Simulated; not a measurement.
# Zr15CuO32 (charge −1): single-point calculation (part 1 of 3)

The run: single-point calculation of Zr15CuO32 (defect cell, 48 atoms in the cell, total charge −1). Method and program: DFT PBE, scalar-relativistic, plane waves, PAW, spin-polarised.

The structure derives from a Materials Project entry.

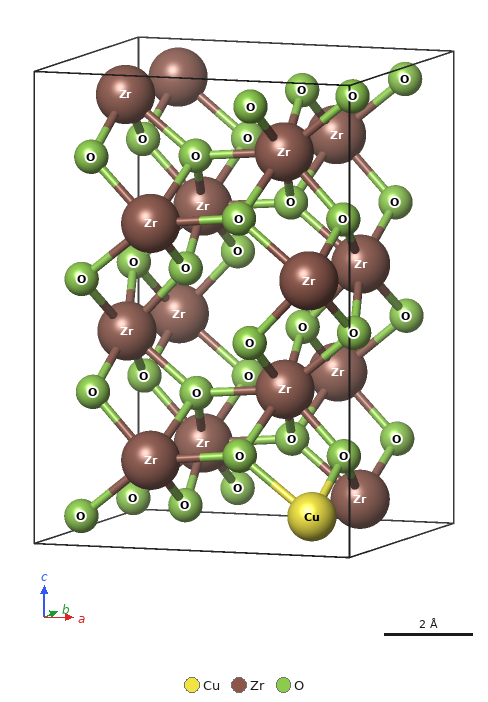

**Figure 1.** The structure as given in the input (ball-and-stick view of the cell of the calculation, seen slightly off an axis).

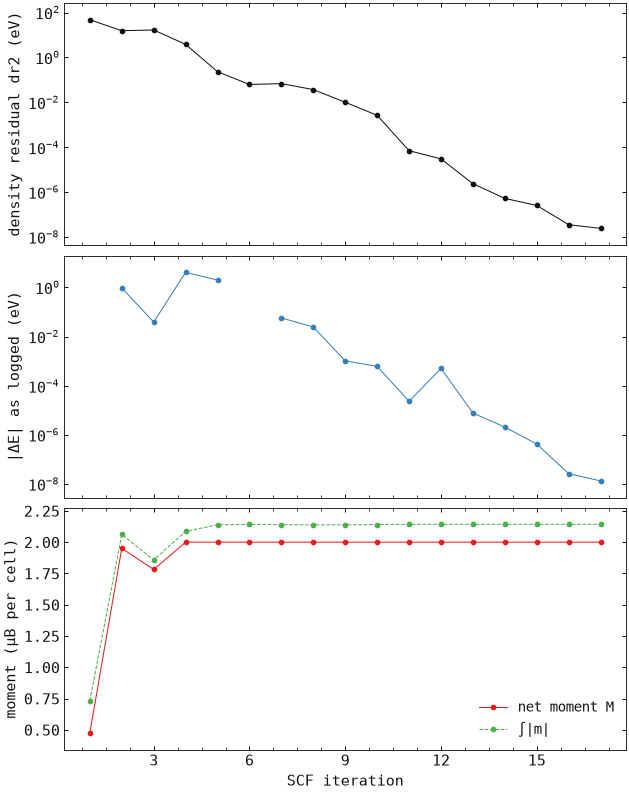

**Figure 2.** Convergence of the self-consistent field: density residual dr2, size of the energy change and magnetic moment against the SCF iteration. The residual falls almost steadily, with no more than small rises. The net moment goes from 0.5 to 2.0 μB per cell.

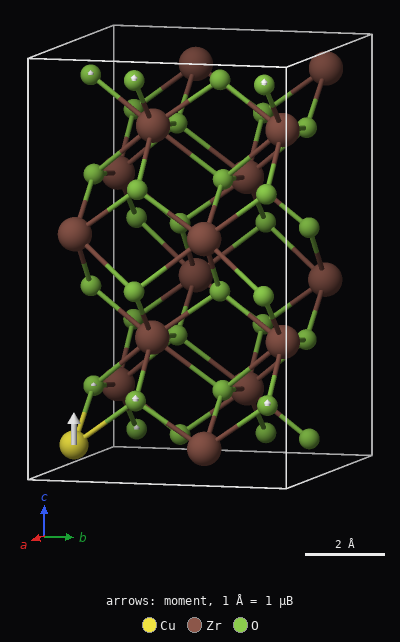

**Figure 3.** Magnetic moments of the sites as white arrows (ball-and-stick view of the cell of the calculation, seen slightly off an axis); small moments hardly show. The run is collinear, so the axis drawn is arbitrary. Site moments: Cu1 (0.85 μB); O25, O27, O46, O48 (0.16 μB); O42 (0.12 μB); O17 (0.11 μB); O29 (0.09 μB). They are counted near the atoms and needn't add up to the moment of the cell. Atoms are counted from 1 in the order of the input.

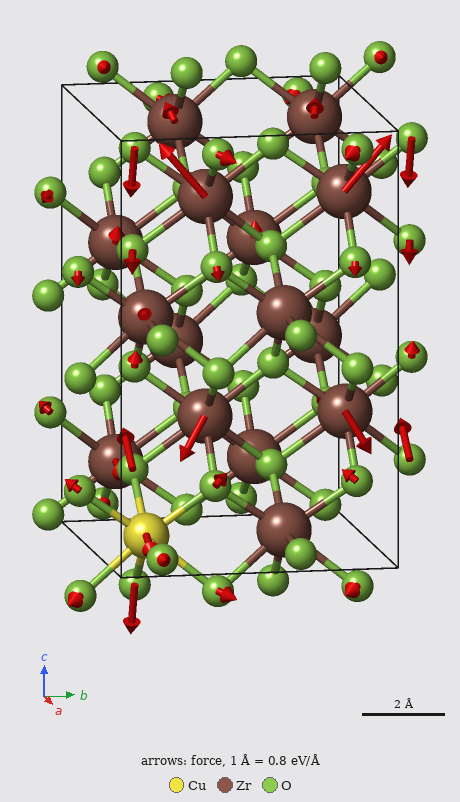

**Figure 4.** Forces on the atoms as red arrows (ball-and-stick view of the cell of the calculation, seen slightly off an axis; bonded neighbours outside the cell are drawn too); the smallest are left out. The largest act on Zr10, Zr12 (1.46 eV/Å); O29 (1.16 eV/Å); O42 (1.15 eV/Å); Zr9 (1.02 eV/Å), among others. Atoms are counted from 1 in the order of the input and aren't labelled in the picture. 

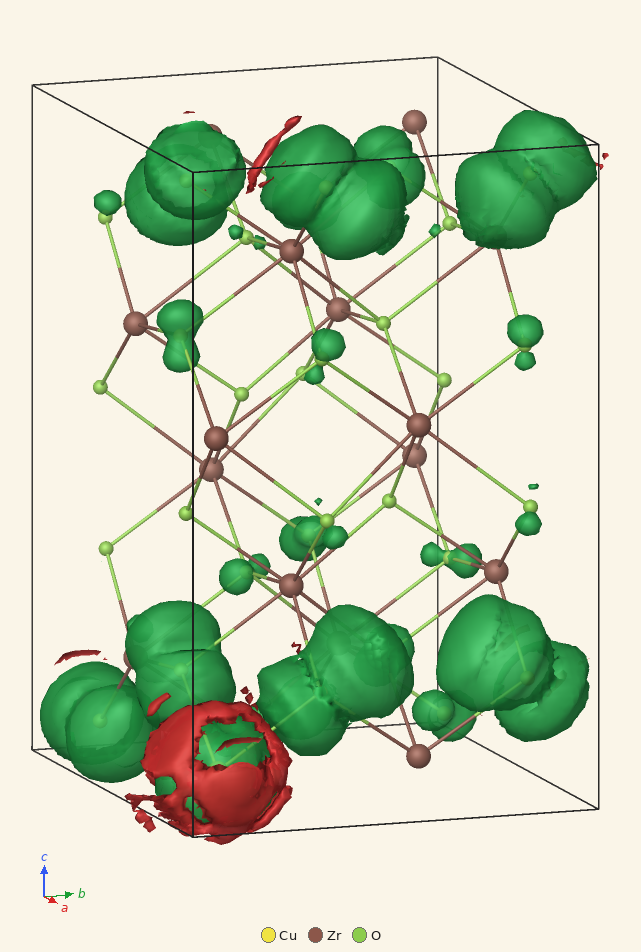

**Figure 5.** Isosurfaces of the magnetisation density (up minus down) at +0.005 (green) and −0.005 e/Å³ (red), seen slightly off an axis. Sticks mark near contacts. The outline is the calculation cell. The largest spin moments sit on Cu: +0.8 μB in one cell of 48 atoms: a single local moment. The cell of the calculation (48 atoms) carries 2.0 μB net. The fields are those of the smooth PAW valence density.

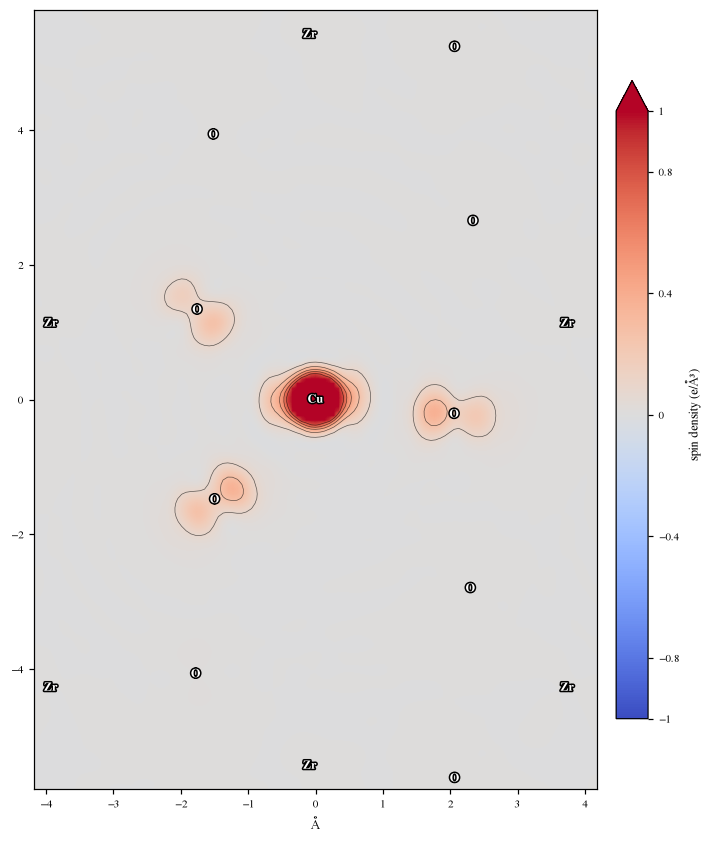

**Figure 6.** Magnetisation density (up minus down) on the (010) plane of the calculation cell. The section cuts through Cu, Zr and O sites. The largest spin moments sit on Cu: +0.8 μB in one cell of 48 atoms: a single local moment. The cell of the calculation (48 atoms) carries 2.0 μB net.

These pictures come from the run below.

## Input file
```yaml
crystal:
  lattice:
    - [7.666092, 0.0, 0.0]
    - [0.0, 6.895578, 0.0]
    - [0.0, 0.0, 10.851681]
  atoms:
    - { symbol: Cu, position: [0.8396298341, 0.124843831, 0.0728672621], spin: 0.9 }
    - { symbol: Zr, position: [0.829745537, 0.1250740511, 0.5720962467] }
    - { symbol: Zr, position: [0.827200073, 0.6248051514, 0.0729510332] }
    - { symbol: Zr, position: [0.8285511435, 0.625102397, 0.5709630419] }
    - { symbol: Zr, position: [0.3283112892, 0.1252039779, 0.1770649452] }
    - { symbol: Zr, position: [0.3281607074, 0.1250517437, 0.6788074941] }
    - { symbol: Zr, position: [0.3297740536, 0.6250890512, 0.1774906005] }
    - { symbol: Zr, position: [0.3281224054, 0.625050649, 0.6791010273] }
    - { symbol: Zr, position: [0.6723059459, 0.3723596247, 0.3197480661] }
    - { symbol: Zr, position: [0.6692646281, 0.3745026984, 0.8224059087] }
    - { symbol: Zr, position: [0.6723792294, 0.8776937639, 0.31964865] }
    - { symbol: Zr, position: [0.6692477805, 0.8756148801, 0.8224269542] }
    - { symbol: Zr, position: [0.1704323808, 0.3746585504, 0.4281779976] }
    - { symbol: Zr, position: [0.1661235755, 0.3732300012, 0.9290786171] }
    - { symbol: Zr, position: [0.1704696566, 0.8755357812, 0.4282122913] }
    - { symbol: Zr, position: [0.1661867976, 0.877068169, 0.9292056594] }
    - { symbol: O, position: [0.1083963433, 0.1249790604, 0.0526921236], spin: 0.15 }
    - { symbol: O, position: [0.1092914535, 0.1250169549, 0.5546736415] }
    - { symbol: O, position: [0.1075774446, 0.6251627309, 0.0542587406] }
    - { symbol: O, position: [0.1093288451, 0.6251261964, 0.5542841167] }
    - { symbol: O, position: [0.3555294736, 0.3750232784, 0.0646647456] }
    - { symbol: O, position: [0.3565459103, 0.3751431212, 0.5660698814] }
    - { symbol: O, position: [0.3555143307, 0.8752698189, 0.0647046678] }
    - { symbol: O, position: [0.3566075324, 0.8749745652, 0.5661427263] }
    - { symbol: O, position: [0.8597868455, 0.369854512, 0.1836695395], spin: 0.23 }
    - { symbol: O, position: [0.8561759386, 0.3750244837, 0.6847465184] }
    - { symbol: O, position: [0.8598570008, 0.8803413591, 0.1836882357], spin: 0.23 }
    - { symbol: O, position: [0.8561853751, 0.875155157, 0.6847294104] }
    - { symbol: O, position: [0.6107661482, 0.1250892814, 0.1953292294], spin: 0.26 }
    - { symbol: O, position: [0.6081244612, 0.1250609924, 0.6973373933] }
    - { symbol: O, position: [0.6113289225, 0.6251322223, 0.1949515028] }
    - { symbol: O, position: [0.6078132684, 0.6251888276, 0.6951881485] }
    - { symbol: O, position: [0.3911405891, 0.3750523348, 0.3033180972] }
    - { symbol: O, position: [0.3885584392, 0.3742395132, 0.805988264] }
    - { symbol: O, position: [0.3910946008, 0.8752629858, 0.3033633851] }
    - { symbol: O, position: [0.3885292369, 0.8758479264, 0.8060750851] }
    - { symbol: O, position: [0.1449763286, 0.1251856866, 0.3165435214] }
    - { symbol: O, position: [0.1399144791, 0.1250532791, 0.8143699384] }
    - { symbol: O, position: [0.1429657708, 0.6250585131, 0.3146518131] }
    - { symbol: O, position: [0.138716044, 0.6249235258, 0.8156643214] }
    - { symbol: O, position: [0.6421798702, 0.1250189762, 0.4347989682] }
    - { symbol: O, position: [0.6447178886, 0.1251325186, 0.9356939044], spin: 0.37 }
    - { symbol: O, position: [0.6446155032, 0.6250171964, 0.4327905371] }
    - { symbol: O, position: [0.6430701419, 0.6250259243, 0.934156503] }
    - { symbol: O, position: [0.8908183602, 0.3743563688, 0.4455737533] }
    - { symbol: O, position: [0.8862070307, 0.3734790872, 0.9464667612], spin: 0.23 }
    - { symbol: O, position: [0.8908685738, 0.8757221234, 0.4454817904] }
    - { symbol: O, position: [0.8860748414, 0.877093875, 0.9466105648], spin: 0.23 }
magnetization:
  spin_polarized: true
total_charge: -1
basis:
  ecutwfc: 420
  fft_grid_basis: typed
kpoints:
  mp_grid: { grid: [2, 2, 1] }
hamiltonian:
  xc: pbe
  pseudopotentials: { kind: paw }
scf:
  occupations: { method: gaussian, width: 0.05 }
output:
  forces: true
  stress: false
  eigenvalues: true
  bader: true
  write_density: true
  volumetric_format: npy
  populations: true
```

Launched with:
```bash
dft run input.yaml --threads 4 --pin off --max-ram 10240MiB --backend cpu --events-out ev --progress --plain --runs-dir out
```

## The program's output
```
Engine: dft, x86_64-unknown-linux-gnu
Pseudopotentials: kind: paw
Pseudopotential: Cu, paw, valence charge 19, recommended cutoff 420 eV (normal), Cu.paw
Pseudopotential: Zr, paw, valence charge 12, recommended cutoff 420 eV (normal), Zr.paw
Pseudopotential: O, paw, valence charge 6, recommended cutoff 420 eV (normal), O.paw
Functional definition: PBE
  parameter kappa = 0.804
  parameter beta = 0.06672455060314922
  exchange = pbe_x(kappa = kappa, mu = beta*pi^2/3)
  correlation = pbe_c(beta = beta)
Crystal: 48 atoms, lattice volume = 573.643 Å³
Basis set: ecut = 420 eV, 11187 PW (Γ), exchange–correlation on 108×96×150 points (8 copies of the dense FFT grid, shifted against one another)
Bands: 246, of which v1, the nominal top of the filled ones, is band 196 counted from 1 (195 counted from 0)
Symmetry: 1 space group operations
Space group: P1 (ITA 1), of the structure as read, at distance tolerance 8.3e-5 Å
Magnetic group: BNS 1.1 (UNI 1), of the structure as read, at distance tolerance 8.3e-5 Å
k-points: 4
Non-local potential: Cu, projectors of the file, l = 0: 3, l = 1: 2, l = 2: 3, l = 3: 1
Non-local potential: Zr, projectors of the file, l = 0: 3, l = 1: 2, l = 2: 2, l = 3: 2
Non-local potential: O, projectors of the file, l = 0: 2, l = 1: 2, l = 2: 1
PAW form: soft (Blöchl's): semilocal exchange-correlation on the pseudo side does not see the compensation charge
PAW one-centre angular grid: Cu, 590 points (default); XC on 64 Gauss nodes
PAW one-centre angular grid: Zr, 590 points (default); XC on 64 Gauss nodes
PAW one-centre angular grid: O, 110 points (default); XC on 64 Gauss nodes
Initial density: superposition of atomic densities (chi_scale 0.1, normalization cell, long waves kept (reshape's long-wave potential 0.22 eV rms))
Starting moments: Σ|m| = 2.6 μB on 8 of 48 sites
Initial wavefunctions: pseudopotential atomic-orbital guess
Functional: x = pbe(κ = 0.804, μ = 0.2195149727645171), c = pbe(β = 0.06672455060314922)
```

Cost: the run behind this (48 atoms in its input) took 3.3 min (wall time) on 4 threads of Intel Xeon Platinum 8259CL (Skylake/Cascade Lake), with a peak memory of 3.1 GiB. The host was shared, and the program was a development build.
